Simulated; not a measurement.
**Mending a single-point calculation on W**

System: W (slab, 3 atoms in the cell).
Method of the first run: DFT, LDA, plane waves, PAW, PAW set soft_1, no spin polarisation.

The structure derives from an entry of the Crystallography Open Database. Some settings of this run were made unusual or wrong on purpose. Text and figures count atoms from 1; the logs count them from 0 in places.

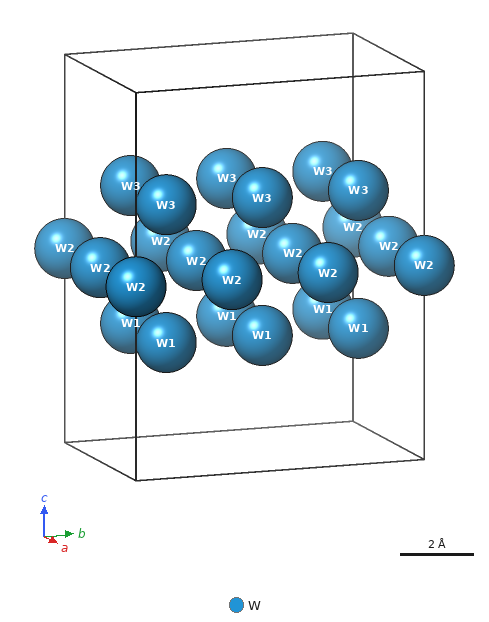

**Figure 1.** The structure (spheres-only view of the 2 × 3 repeat of the cell, with the vacuum cut short, seen slightly off an axis; atoms are numbered from 1 in the order of the input). An atom can appear more than once, as a periodic image.

**Input file, the first run**
```yaml
crystal:
  lattice:
    - [2.8093052381, 0.0, 0.0]
    - [0.0, 2.8093052381, 0.0]
    - [0.0, 0.0, 19.3572602846]
  atoms:
    - { symbol: W, position: [0.5, 0.5, 0.2066408129] }
    - { symbol: W, position: [0.0, 0.0, 0.3062710168] }
    - { symbol: W, position: [0.5, 0.5, 0.405907663] }
basis:
  ecutwfc: 420
kpoints:
  mp_grid: { grid: [9, 9, 1] }
hamiltonian:
  xc: lda
  pseudopotentials: { kind: paw, paw: { folder: soft_1 } }
scf:
  occupations: { method: fixed }
  max_iter: 50
output:
  forces: true
  eigenvalues: true
efield:
  axis: 3
  dipole_correction: true
  ramp_width: 0.04
```

Launched with:
```bash
dft run input.yaml --threads 1 --pin off --max-ram 3072MiB --backend cpu --events-out ev --progress --plain --runs-dir out
```

Hardware: 1 thread of Arm Neoverse V2, 24 GiB of memory available, shared host.

**Output, shortened to warnings, some set-up lines, iterations and results (the first run)**
```
Warning: [file] the record states the generating functional pbe (its physics header spells it `PBE`), which answers neither for hamiltonian.xc's functional nor for the lda family's — results may be inconsistent (PPs are generated against a specific XC)
WARN: a fill by count may have filled part of one level: at k-index 0 the highest filled band, 3.258893 eV, and the lowest empty band, 3.258893 eV, stand 2.043e-14 eV apart, within the solve's uncertainty, 3.162e-4 eV. If they are one level, whatever splits it, however little, can move the result. A smearing (`scf.occupations.method` with a `width`) well over the split that the run's distortions …
Basis set: ecut = 420 eV, 2997 PW (Γ)
Symmetry: 8 space group operations
k-points: 15 of 81
Initial density: superposition of atomic densities (neutral atoms: chi_scale 0, normalization atom)
[...]
SCF iter   1: F=—  HF=-30388.381097 eV  |F-HF|=—  |Δ(HF+E_count)|=         —  Δρ=4.32e-2  dr2=2.11e1  ethr=3.10e-3  p=-0.000 e·Å  D=-3.46e-7 V/Å  ΔV_dip=0.00 eV  …
SCF iter   2: F=—  HF=-30426.366782 eV  |F-HF|=—  |Δ(HF+E_count)|=    3.80e1  Δρ=1.49e-1  dr2=5.15e2  ethr=3.10e-3  p=0.000 e·Å  D=4.00e-4 V/Å  ΔV_dip=-0.01 eV  …
SCF iter   3: F=—  HF=-30386.477774 eV  |F-HF|=—  |Δ(HF+E_count)|=    3.99e1  Δρ=2.32e-2  dr2=3.99e0  ethr=3.10e-3  p=-0.008 e·Å  D=-9.08e-3 V/Å  ΔV_dip=0.18 eV  …
SCF iter   4: F=—  HF=-30389.593549 eV  |F-HF|=—  |Δ(HF+E_count)|=    3.12e0  Δρ=7.15e-2  dr2=1.63e2  ethr=3.10e-3  p=0.137 e·Å  D=1.62e-1 V/Å  ΔV_dip=-3.15 eV  …
SCF iter   5: F=—  HF=-30386.114725 eV  |F-HF|=—  |Δ(HF+E_count)|=    3.48e0  Δρ=1.33e-2  dr2=2.58e0  ethr=3.10e-3  p=-0.015 e·Å  D=-1.72e-2 V/Å  ΔV_dip=0.33 eV  …
[... 8 lines ...]
SCF iter  14: F=—  HF=-30385.977917 eV  |F-HF|=—  |Δ(HF+E_count)|=   3.78e-6  Δρ=1.19e-4  dr2=3.17e-4  ethr=4.01e-7  p=-0.000 e·Å  D=-1.28e-5 V/Å  ΔV_dip=0.00 eV  …
SCF iter  15: F=—  HF=-30385.977916 eV  |F-HF|=—  |Δ(HF+E_count)|=   1.82e-6  Δρ=1.09e-5  dr2=2.26e-6  ethr=4.01e-7  p=-0.000 e·Å  D=-7.73e-6 V/Å  ΔV_dip=0.00 eV  …
SCF iter  16: F=—  HF=-30385.977911 eV  |F-HF|=—  |Δ(HF+E_count)|=   5.05e-6  Δρ=4.50e-6  dr2=2.29e-7  ethr=5.39e-9  p=-0.000 e·Å  D=-1.20e-5 V/Å  ΔV_dip=0.00 eV  …
SCF iter  17: F=-30385.977911 eV  HF=-30385.977911 eV  |F-HF|=7.22e-9  |Δ(HF+E_count)|=   3.91e-9  Δρ=1.26e-6  dr2=8.77e-9  ethr=2.38e-10  p=-0.000 e·Å  D=-1.36e-5 V/Å  …
SCF 1 converged in 17 iterations: F = -30385.977911 eV  dr2 = 8.77e-9
SCF converged after 17 iterations
Stability not checked: this state was not tested for a lower state beside it, because the mixer in use, unlike msr1, does not test its closes by its own steps (another_mixer; see scf.mixing.algorithm and scf.lower_state_search)
Free energy (F): -30385.977911 eV
Harris-Foulkes:  -30385.977911 eV  (|F-HF|=7.22e-9)
Internal energy: -30385.977911 eV  (E = F + TS)
E sigma→0 (E₀):  -30385.977911 eV
Fermi energy:    5.631349 eV
Dipole field:    D = 0.000018 V/Å  (p = 0.000016 e·Å, saw-weighted, corrected)
Work function:   Φ+ = 2.8090 eV   Φ− = 2.8093 eV
Levels:          The Fermi level and band energies are counted from a zero that moves with the ramp; work functions are not
--- Per-component energies (eV) ---
  E_band       = -1022.195274
  E_kinetic    = 1265.508146
  E_local      = -34430.274985  (includes V_loc(G=0)·N_el)
  E_nonlocal   = -56.332538
  E_hartree    = 16695.621151
  E_xc         = -793.203053
  E_vxc        = -688.785911  (∫ρ·V_xc dr)
  E_paw        = -24974.180769  (= ΣΔE_a)
  E_vpaw       = -503.542190  (= ΣTr[D̂ρ^β])
  E_aug_tail   = 0.000446  (compensation charges beyond the density's cutoff)
  E_efield     = 0.000000  (sawtooth field / dipole correction)
  E_vefield    = 0.000000  (∫n·V_field dr)
  E_ewald      = 11906.033943
  E_core_change = 0.849748  (= ΣΔE_core)
  E_smearing   = -0.000000  (= −TS)
  E_closure    = 0.000000  (closes the sum)
  Σ components = -30385.977911   (vs F -30385.977911, Δ=0.00e0)
--- Forces (eV/Å), atoms counted from 1 ---
  atom   1  W      0.00000000     0.00000000    -0.56473053
  atom   2  W      0.00000000     0.00000000     0.00081609
  atom   3  W     -0.00000000     0.00000000     0.56395652
  max |Σ_I F_I| component: 4.21e-5 eV/Å
```

Question: Diagnose this run and give a change of the input that cures it.

Answer: The input was spoiled on purpose: fixed occupations whatever the gap (`scf.occupations`). Fixed occupations are valid only where a gap stays open. The program still converged; that alone doesn't make its numbers results for the intended system. Notes on the run: filled and empty bands overlap; the PAW datasets were made with another functional.

A run of the same system that converges differs from this input as follows (lines with − go, lines with + come):
```diff
-  occupations: { method: fixed }
-  max_iter: 50
+  occupations: { method: gaussian, width: 0.1 }
```

**Output, shortened to warnings, some set-up lines, iterations and results (the second run)**
```
Warning: [file] the record states the generating functional pbe (its physics header spells it `PBE`), which answers neither for hamiltonian.xc's functional nor for the lda family's — results may be inconsistent (PPs are generated against a specific XC)
Basis set: ecut = 420 eV, 2997 PW (Γ)
Symmetry: 8 space group operations
k-points: 15 of 81
Initial density: superposition of atomic densities (neutral atoms: chi_scale 0, normalization atom)
[...]
SCF iter   1: F=—  HF=-30389.595502 eV  |F-HF|=—  |Δ(HF+E_count)|=         —  Δρ=4.48e-2  dr2=2.21e1  ethr=3.10e-3  p=-0.000 e·Å  D=-3.46e-7 V/Å  ΔV_dip=0.00 eV  …
SCF iter   2: F=—  HF=-30387.643677 eV  |F-HF|=—  |Δ(HF+E_count)|=    1.95e0  Δρ=3.28e-2  dr2=5.97e0  ethr=3.10e-3  p=-0.000 e·Å  D=-1.19e-4 V/Å  ΔV_dip=0.00 eV  …
SCF iter   3: F=—  HF=-30386.999192 eV  |F-HF|=—  |Δ(HF+E_count)|=   6.44e-1  Δρ=9.31e-3  dr2=9.07e-1  ethr=3.10e-3  p=0.000 e·Å  D=2.80e-5 V/Å  ΔV_dip=-0.00 eV  …
SCF iter   4: F=—  HF=-30386.932582 eV  |F-HF|=—  |Δ(HF+E_count)|=   6.66e-2  Δρ=1.95e-3  dr2=1.95e-2  ethr=2.16e-3  p=-0.000 e·Å  D=-1.63e-4 V/Å  ΔV_dip=0.00 eV  …
SCF iter   5: F=—  HF=-30386.928802 eV  |F-HF|=—  |Δ(HF+E_count)|=   3.78e-3  Δρ=7.83e-4  dr2=8.50e-4  ethr=4.65e-5  p=0.000 e·Å  D=1.36e-5 V/Å  ΔV_dip=-0.00 eV  …
SCF iter   6: F=—  HF=-30386.928964 eV  |F-HF|=—  |Δ(HF+E_count)|=   1.61e-4  Δρ=3.01e-4  dr2=2.71e-4  ethr=2.02e-6  p=-0.000 e·Å  D=-1.35e-4 V/Å  ΔV_dip=0.00 eV  …
SCF iter   7: F=—  HF=-30386.928970 eV  |F-HF|=—  |Δ(HF+E_count)|=   6.05e-6  Δρ=1.12e-4  dr2=4.76e-5  ethr=6.45e-7  p=0.000 e·Å  D=5.02e-5 V/Å  ΔV_dip=-0.00 eV  …
SCF iter   8: F=—  HF=-30386.928962 eV  |F-HF|=—  |Δ(HF+E_count)|=   7.74e-6  Δρ=3.43e-5  dr2=1.53e-6  ethr=1.13e-7  p=-0.000 e·Å  D=-1.80e-5 V/Å  ΔV_dip=0.00 eV  …
SCF iter   9: F=-30386.928965 eV  HF=-30386.928965 eV  |F-HF|=2.55e-7  |Δ(HF+E_count)|=   2.91e-6  Δρ=7.66e-6  dr2=6.69e-8  ethr=2.38e-10  p=-0.000 e·Å  D=-1.15e-5 V/Å  …
SCF 1 converged in 9 iterations: F = -30386.928965 eV  dr2 = 6.69e-8
SCF converged after 9 iterations
Free energy (F): -30386.928965 eV
Harris-Foulkes:  -30386.928965 eV  (|F-HF|=2.55e-7)
Internal energy: -30386.883200 eV  (E = F + TS)
E sigma→0 (E₀):  -30386.906083 eV
Entropy (-TS):   -0.045765 eV (-15.255 meV/atom)
Fermi energy:    3.461980 eV
Dipole field:    D = -0.000072 V/Å  (p = -0.000061 e·Å, saw-weighted, corrected)
Work function:   Φ+ = 4.9620 eV   Φ− = 4.9606 eV
Levels:          The Fermi level and band energies are counted from a zero that moves with the ramp; work functions are not
--- Per-component energies (eV) ---
  E_band       = -1020.589080
  E_kinetic    = 1264.339229
  E_local      = -34432.476758  (includes V_loc(G=0)·N_el)
  E_nonlocal   = -56.598596
  E_hartree    = 16697.988148
  E_xc         = -793.062520
  E_vxc        = -688.630398  (∫ρ·V_xc dr)
  E_paw        = -24973.956840  (= ΣΔE_a)
  E_vpaw       = -503.166336  (= ΣTr[D̂ρ^β])
  E_aug_tail   = 0.000446  (compensation charges beyond the density's cutoff)
  E_efield     = 0.000000  (sawtooth field / dipole correction)
  E_vefield    = -0.000000  (∫n·V_field dr)
  E_ewald      = 11906.033943
  E_core_change = 0.849748  (= ΣΔE_core)
  E_smearing   = -0.045765  (= −TS)
  E_closure    = -0.000000  (closes the sum)
  Σ components = -30386.928965   (vs F -30386.928965, Δ=0.00e0)
--- Forces (eV/Å), atoms counted from 1 ---
  atom   1  W      0.00000000     0.00000000    -0.04612312
  atom   2  W      0.00000000     0.00000000     0.00060887
  atom   3  W     -0.00000000     0.00000000     0.04561953
  max |Σ_I F_I| component: 1.05e-4 eV/Å
```

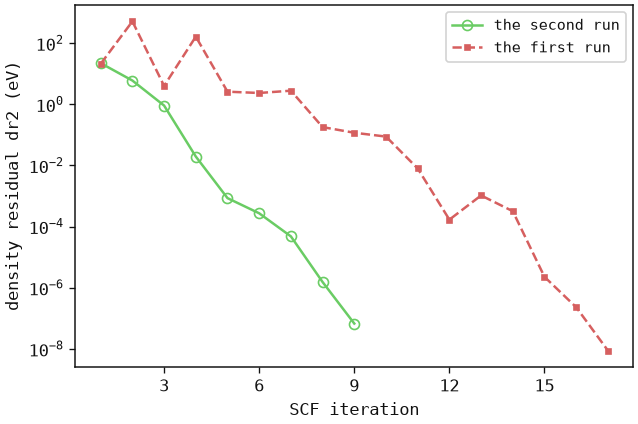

**Figure 2.** Convergence of the two runs: density residual dr2 against the SCF iteration. The second run takes 9 iterations in all, and the first run takes 17.

**The two runs side by side**

| quantity | the first run | the second run |
| --- | --- | --- |
| outcome | converged | converged |
| free energy per atom (eV) | −10128.6593 | −10128.9763 |
| energy per atom, smearing taken to zero (eV) | −10128.6593 | −10128.9687 |
| gap on the mesh (eV) | 0.00 | 0.00 |
| work function (eV) | – | 4.96 |
| largest force (eV/Å) | 0.565 | 0.046 |
| SCF iterations | 17 | 9 |
| irreducible k-points | 15 | 15 |
| plane waves at Γ | 2997 | 2997 |
| wall time (shared host) | 8.3 s | 5 s |

The total energy of the second run is 309.4 meV per atom lower, which measures the change of settings and not a stability. The largest force goes from 0.565 to 0.046 eV/Å. The SCF takes 9 iterations against 17. On the same kind of shared host the second run took about 0.6 times as long.

Notes on the second run: Warnings of the run: the PAW datasets were made with another functional. Spin–orbit coupling is left out, which matters for W.
